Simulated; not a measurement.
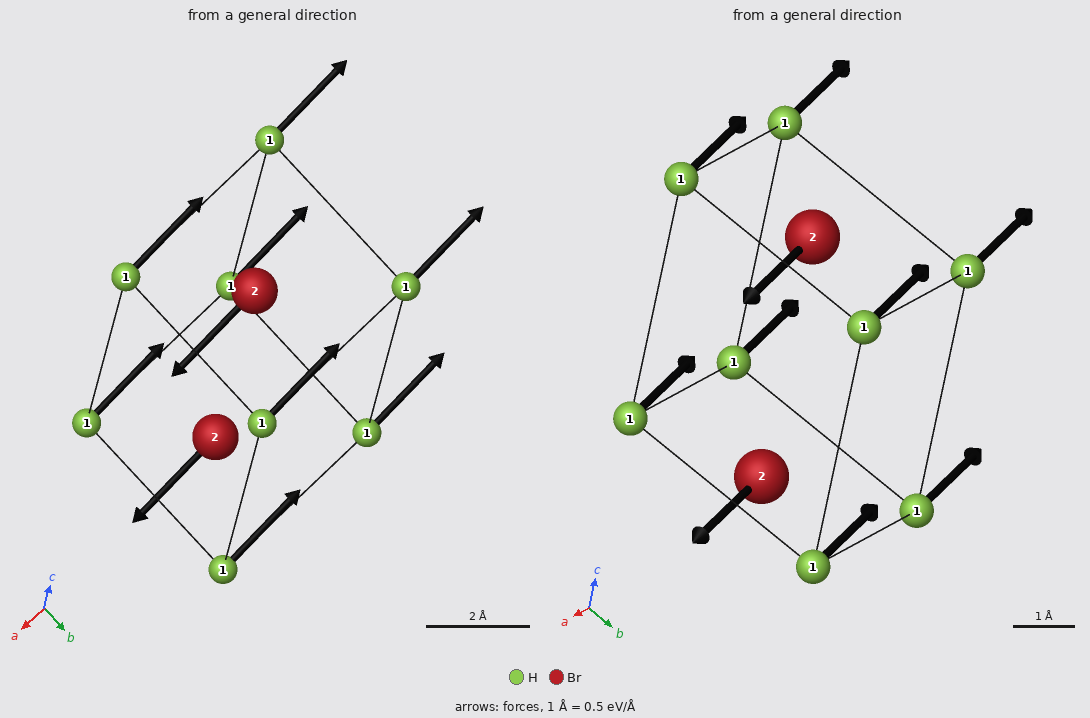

Figure: spheres-only view from two general directions. The edges of the cell (the run's own, in a reduced setting) are marked. The arrows are the computed forces on the atoms.

System: HBr. Theory: DFT PBEsol, scalar-relativistic, plane waves, PAW. Numerical settings: a kinetic-energy cutoff of 420 eV, k-points about 0.14 Å⁻¹ apart, Gaussian smearing of 0.15 eV, no spin polarisation.

**Is this an equilibrium geometry?**

No. The atoms still feel forces of up to about 0.96 eV/Å, far above a usual threshold of 0.01 to 0.03 eV/Å.

**Which atom has the biggest force on it?**

H1 and Br2, about 0.96 eV/Å.

It goes back to a structure as deposited in the Crystallography Open Database. The cell was then strained or its atoms displaced on purpose. The program was used for an electronic-structure calculation on it.

Run time: the PBEsol single point behind this (2 atoms in its input) took 57 s of wall time on one thread of Arm Neoverse V2, with a peak memory of 0.99 GiB. The host was shared, and the program was a development build.
